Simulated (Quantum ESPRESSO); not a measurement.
## WS2: geometry relaxation (part 1 of 2)

System: WS2 (3 atoms in the cell).
Method: Kohn-Sham DFT of a periodic cell, PBEsol, GBRV 1.5 PBEsol, no spin polarisation (Quantum ESPRESSO 7.5).

The structure derives from an entry of the Crystallography Open Database.

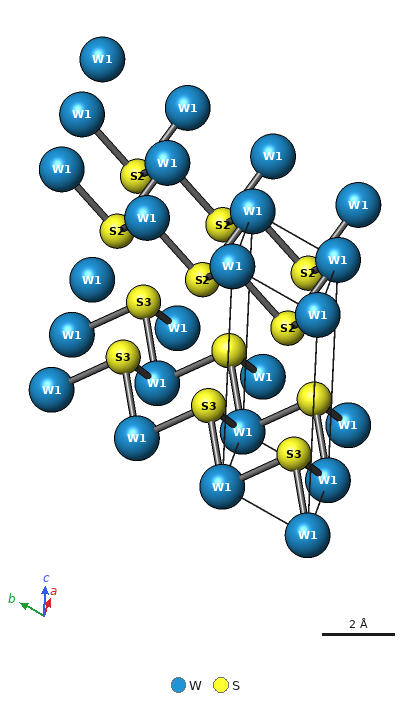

Figure 1. The input geometry (ball-and-stick view of the reduced cell, repeated 2 × 3 × 1, seen at an oblique angle; atoms are numbered from 1 in the order of the input). An atom can appear more than once, as a periodic image.

## Input file
```
&CONTROL
  calculation = 'relax'
  prefix = 'pwscf'
  outdir = './tmp'
  pseudo_dir = './pseudo'
  tprnfor = .true.
  tstress = .true.
  disk_io = 'low'
  nstep = 40
  forc_conv_thr = 0.0004
  etot_conv_thr = 1d-05
/
&SYSTEM
  ibrav = 0
  nat = 3
  ntyp = 2
  ecutwfc = 56
  ecutrho = 448
  nbnd = 20
  occupations = 'smearing'
  smearing = 'fd'
  degauss = 0.00367493
/
&ELECTRONS
  conv_thr = 6d-10
  electron_maxstep = 120
  mixing_beta = 0.5
/
&IONS
  ion_dynamics = 'bfgs'
/
ATOMIC_SPECIES
W    183.8400 w_pbesol_v1.2.uspp.F.UPF
S     32.0600 s_pbesol_v1.4.uspp.F.UPF
CELL_PARAMETERS angstrom
   1.5835581804    0.9195310751    6.1633333333
  -1.5744418196    0.9037410751    6.1633333333
  -0.0091163608   -1.8232721501    6.1633333333
ATOMIC_POSITIONS angstrom
W      0.0000000000    0.0000000000    0.0000000000
S      0.0000000000    0.0000000001   10.7426899999
S      0.0000000000    0.0000000001   13.8730469999
K_POINTS automatic
6 6 6 0 0 0
```

Hardware: 2 threads of Arm Neoverse V2, 24 GiB of memory available, shared host.

Launched with:
```bash
OMP_NUM_THREADS=1 mpirun -n 2 pw.x -nk 2 -in pw.in > pw.out
```

## Output
```
This program is part of the open-source Quantum ESPRESSO suite
     for quantum simulation of materials; please cite
         "P. Giannozzi et al., J. Phys.:Condens. Matter 21 395502 (2009);
         "P. Giannozzi et al., J. Phys.:Condens. Matter 29 465901 (2017);
         "P. Giannozzi et al., J. Chem. Phys. 152 154105 (2020);
          URL
     in publications or presentations arising from this work. More details at

     K-points division:     npool     =       2
     Subspace diagonalization in iterative solution of the eigenvalue problem:
     a serial algorithm will be used

     G-vector sticks info
     --------------------
     sticks:   dense  smooth     PW     G-vecs:    dense   smooth      PW
     Sum        2493    1249    405                57441    20341    3697

     Using Slab Decomposition

     bravais-lattice index     =            0
     lattice parameter (alat)  =      12.1502  a.u.
     unit-cell volume          =     359.2165 (a.u.)^3
     number of atoms/cell      =            3
     number of atomic types    =            2
     number of electrons       =        26.00
     number of Kohn-Sham states=           20
     kinetic-energy cutoff     =      56.0000  Ry
     charge density cutoff     =     448.0000  Ry
     scf convergence threshold =      6.0E-10
     mixing beta               =       0.5000
     number of iterations used =            8  plain     mixing
     energy convergence thresh.=      1.0E-05
     force convergence thresh. =      4.0E-04
     Exchange-correlation= SLA  PW   PSX  PSC
                           (   1   4  10   8   0   0   0)
     nstep                     =           40

     celldm(1)=  12.150200  celldm(2)=   0.000000  celldm(3)=   0.000000
     celldm(4)=   0.000000  celldm(5)=   0.000000  celldm(6)=   0.000000

     crystal axes: (cart. coord. in units of alat)
               a(1) = (   0.246292   0.143015   0.958586 )
               a(2) = (  -0.244874   0.140559   0.958586 )
               a(3) = (  -0.001418  -0.283574   0.958586 )

     reciprocal axes: (cart. coord. in units 2 pi/alat)
               b(1) = (  2.030148  1.165320  0.347734 )
               b(2) = ( -2.041903  1.185680  0.347734 )
               b(3) = (  0.011755 -2.351000  0.347734 )

     PseudoPot. # 1 for W  read from file:
     w_pbesol_v1.2.uspp.F.UPF
     Pseudo is Ultrasoft + core correction, Zval = 14.0
     Generated by new atomic code, or converted to UPF format
     Using radial grid of  923 points,  8 beta functions with:
                l(1) =   0
                l(2) =   0
                l(3) =   0
                l(4) =   1
                l(5) =   1
                l(6) =   2
                l(7) =   2
                l(8) =   3
     Q(r) pseudized with  6 coefficients,  rinner =    1.350   1.350   1.350
                                                       1.350   1.350   1.350
                                                       1.350

     PseudoPot. # 2 for S  read from file:
     s_pbesol_v1.4.uspp.F.UPF
     Pseudo is Ultrasoft + core correction, Zval =  6.0
     Generated by new atomic code, or converted to UPF format
     Using radial grid of  907 points,  6 beta functions with:
                l(1) =   0
                l(2) =   0
                l(3) =   1
                l(4) =   1
                l(5) =   2
                l(6) =   2
     Q(r) pseudized with  8 coefficients,  rinner =    1.300   1.300   1.300
                                                       1.300   1.300

     atomic species   valence    mass     pseudopotential
     W                14.00   183.84000     W ( 1.00)
     S                 6.00    32.06000     S ( 1.00)

     No symmetry found

   Cartesian axes

     site n.     atom                  positions (alat units)
         1        W      tau(   1) = (   0.0000000   0.0000000   0.0000000  )
         2        S      tau(   2) = (   0.0000000   0.0000000   1.6708154  )
         3        S      tau(   3) = (   0.0000000   0.0000000   2.1576813  )

     number of k points=   112  Fermi-Dirac smearing, width (Ry)=  0.0037

     Number of k-points >= 100: set verbosity='high' to print them.

     Dense  grid:    57441 G-vectors     FFT dimensions: (  81,  81,  81)

     Smooth grid:    20341 G-vectors     FFT dimensions: (  60,  60,  60)

     Initial potential from superposition of free atoms

     starting charge      25.8996, renormalised to      26.0000

     negative rho (up, down):  6.261E-02 0.000E+00
     Starting wfcs are   21 randomized atomic wfcs

     Self-consistent Calculation

     iteration #  1     ecut=    56.00 Ry     beta= 0.50
     Davidson diagonalization with overlap
     ethr =  1.00E-02,  avg # of iterations =  5.5

     Threshold (ethr) on eigenvalues was too large:
     Diagonalizing with lowered threshold

     Davidson diagonalization with overlap
     ethr =  3.08E-04,  avg # of iterations =  4.2

     negative rho (up, down):  6.462E-02 0.000E+00

     total energy              =    -207.25014499 Ry
     estimated scf accuracy    <       0.08878337 Ry

     iteration #  2     ecut=    56.00 Ry     beta= 0.50
     Davidson diagonalization with overlap
     ethr =  3.41E-04,  avg # of iterations =  2.6

     negative rho (up, down):  6.622E-02 0.000E+00

     total energy              =    -207.26199170 Ry
     estimated scf accuracy    <       0.01178742 Ry

     iteration #  3     ecut=    56.00 Ry     beta= 0.50
     Davidson diagonalization with overlap
     ethr =  4.53E-05,  avg # of iterations =  4.6

     negative rho (up, down):  6.664E-02 0.000E+00

     total energy              =    -207.26281443 Ry
     estimated scf accuracy    <       0.01837250 Ry

     iteration #  4     ecut=    56.00 Ry     beta= 0.50
     Davidson diagonalization with overlap
     ethr =  4.53E-05,  avg # of iterations =  1.9

     negative rho (up, down):  6.752E-02 0.000E+00

     total energy              =    -207.26555115 Ry
     estimated scf accuracy    <       0.00069965 Ry

     iteration #  5     ecut=    56.00 Ry     beta= 0.50
     Davidson diagonalization with overlap
     ethr =  2.69E-06,  avg # of iterations =  4.7

     negative rho (up, down):  6.757E-02 0.000E+00

     total energy              =    -207.26561716 Ry
     estimated scf accuracy    <       0.00008418 Ry

     iteration #  6     ecut=    56.00 Ry     beta= 0.50
     Davidson diagonalization with overlap
     ethr =  3.24E-07,  avg # of iterations =  2.3

     negative rho (up, down):  6.754E-02 0.000E+00

     total energy              =    -207.26563613 Ry
     estimated scf accuracy    <       0.00001960 Ry

     iteration #  7     ecut=    56.00 Ry     beta= 0.50
     Davidson diagonalization with overlap
     ethr =  7.54E-08,  avg # of iterations =  2.6

     negative rho (up, down):  6.745E-02 0.000E+00

     total energy              =    -207.26564135 Ry
     estimated scf accuracy    <       0.00000113 Ry

     iteration #  8     ecut=    56.00 Ry     beta= 0.50
     Davidson diagonalization with overlap
     ethr =  4.33E-09,  avg # of iterations =  4.6

     negative rho (up, down):  6.742E-02 0.000E+00

     total energy              =    -207.26564211 Ry
     estimated scf accuracy    <       0.00000007 Ry

     iteration #  9     ecut=    56.00 Ry     beta= 0.50
     Davidson diagonalization with overlap
     ethr =  2.64E-10,  avg # of iterations =  2.9

     negative rho (up, down):  6.740E-02 0.000E+00

     total energy              =    -207.26564213 Ry
     estimated scf accuracy    <       0.00000001 Ry

     iteration # 10     ecut=    56.00 Ry     beta= 0.50
     Davidson diagonalization with overlap
     ethr =  4.75E-11,  avg # of iterations =  2.7

     negative rho (up, down):  6.740E-02 0.000E+00

     End of self-consistent calculation

     Number of k-points >= 100: set verbosity='high' to print the bands.

     the Fermi energy is    12.1275 ev

!    total energy              =    -207.26564214 Ry
     estimated scf accuracy    <          1.6E-10 Ry
     smearing contrib. (-TS)   =      -0.00000011 Ry
     internal energy E=F+TS    =    -207.26564202 Ry

     The total energy is F=E-TS. E is the sum of the following terms:
     one-electron contribution =     -80.57526531 Ry
     hartree contribution      =      51.07759198 Ry
     xc contribution           =     -57.84234842 Ry
     ewald contribution        =    -119.92562028 Ry

     convergence has been achieved in  10 iterations

     negative rho (up, down):  6.740E-02 0.000E+00

     Forces acting on atoms (cartesian axes, Ry/au):

     atom    1 type  1   force =     0.00285226   -0.00005927   -0.02339133
     atom    2 type  2   force =    -0.00128216    0.00002920    0.01293602
     atom    3 type  2   force =    -0.00157010    0.00003007    0.01045531

     Total force =     0.028915     Total SCF correction =     0.000025

     Computing stress (Cartesian axis) and pressure

     negative rho (up, down):  6.740E-02 0.000E+00
          total   stress  (Ry/bohr**3)                   (kbar)     P=       -4.02
  -0.00005308  -0.00007092  -0.00000442           -7.81      -10.43       -0.65
  -0.00007092  -0.00005240   0.00000002          -10.43       -7.71        0.00
  -0.00000442   0.00000002   0.00002350           -0.65        0.00        3.46

     BFGS Geometry Optimization
     Energy error            =      8.4E-04 Ry
     Gradient error          =      2.3E-02 Ry/Bohr

     number of scf cycles    =   1
     number of bfgs steps    =   0

     energy             new  =    -207.2656421356 Ry

     new trust radius        =       0.0235646631 bohr
     new conv_thr            =       0.0000000006 Ry

ATOMIC_POSITIONS (angstrom)
W                0.0015093497       -0.0000313647       -0.0123781604
S               -0.0006784909        0.0000154505       10.7495354467
S               -0.0008308588        0.0000159143       13.8785797135

     NEW-OLD atomic charge density approx. for the potential

     negative rho (up, down):  6.723E-02 0.000E+00

     Self-consistent Calculation

     iteration #  1     ecut=    56.00 Ry     beta= 0.50
     Davidson diagonalization with overlap
     ethr =  1.00E-06,  avg # of iterations =  6.8

     negative rho (up, down):  6.723E-02 0.000E+00

     total energy              =    -207.26603938 Ry
     estimated scf accuracy    <       0.00005841 Ry

     iteration #  2     ecut=    56.00 Ry     beta= 0.50
     Davidson diagonalization with overlap
     ethr =  2.25E-07,  avg # of iterations =  2.1

     negative rho (up, down):  6.722E-02 0.000E+00

     total energy              =    -207.26604938 Ry
     estimated scf accuracy    <       0.00005823 Ry

     iteration #  3     ecut=    56.00 Ry     beta= 0.50
     Davidson diagonalization with overlap
     ethr =  2.24E-07,  avg # of iterations =  1.6

     negative rho (up, down):  6.723E-02 0.000E+00

     total energy              =    -207.26606034 Ry
     estimated scf accuracy    <       0.00000183 Ry

     iteration #  4     ecut=    56.00 Ry     beta= 0.50
     Davidson diagonalization with overlap
     ethr =  7.05E-09,  avg # of iterations =  3.3

     negative rho (up, down):  6.722E-02 0.000E+00

     total energy              =    -207.26606075 Ry
     estimated scf accuracy    <       0.00000024 Ry

     iteration #  5     ecut=    56.00 Ry     beta= 0.50
     Davidson diagonalization with overlap
     ethr =  9.33E-10,  avg # of iterations =  3.1

     negative rho (up, down):  6.722E-02 0.000E+00

     total energy              =    -207.26606081 Ry
     estimated scf accuracy    <       0.00000025 Ry

     iteration #  6     ecut=    56.00 Ry     beta= 0.50
     Davidson diagonalization with overlap
     ethr =  9.33E-10,  avg # of iterations =  1.2

     negative rho (up, down):  6.722E-02 0.000E+00

     total energy              =    -207.26606085 Ry
     estimated scf accuracy    <          3.3E-09 Ry

     iteration #  7     ecut=    56.00 Ry     beta= 0.50
     Davidson diagonalization with overlap
     ethr =  1.29E-11,  avg # of iterations =  4.2

     negative rho (up, down):  6.722E-02 0.000E+00

     End of self-consistent calculation

     Number of k-points >= 100: set verbosity='high' to print the bands.

     the Fermi energy is    12.1298 ev

!    total energy              =    -207.26606085 Ry
     estimated scf accuracy    <          4.8E-10 Ry
     smearing contrib. (-TS)   =      -0.00000010 Ry
     internal energy E=F+TS    =    -207.26606074 Ry

     The total energy is F=E-TS. E is the sum of the following terms:
     one-electron contribution =     -80.63653476 Ry
     hartree contribution      =      51.10802543 Ry
     xc contribution           =     -57.84316388 Ry
     ewald contribution        =    -119.89438753 Ry

     convergence has been achieved in   7 iterations

     negative rho (up, down):  6.722E-02 0.000E+00

     Forces acting on atoms (cartesian axes, Ry/au):

     atom    1 type  1   force =     0.00094082   -0.00000366    0.00015908
     atom    2 type  2   force =    -0.00054894    0.00000244    0.00094171
     atom    3 type  2   force =    -0.00039188    0.00000122   -0.00110078

     Total force =     0.001861     Total SCF correction =     0.000079

     Computing stress (Cartesian axis) and pressure

     negative rho (up, down):  6.722E-02 0.000E+00
          total   stress  (Ry/bohr**3)                   (kbar)     P=       -3.68
  -0.00005302  -0.00006752  -0.00000104           -7.80       -9.93       -0.15
  -0.00006752  -0.00005195   0.00000001           -9.93       -7.64        0.00
  -0.00000104   0.00000001   0.00002989           -0.15        0.00        4.40

     Energy error            =      4.2E-04 Ry
     Gradient error          =      1.1E-03 Ry/Bohr

     number of scf cycles    =   2
     number of bfgs steps    =   1
```
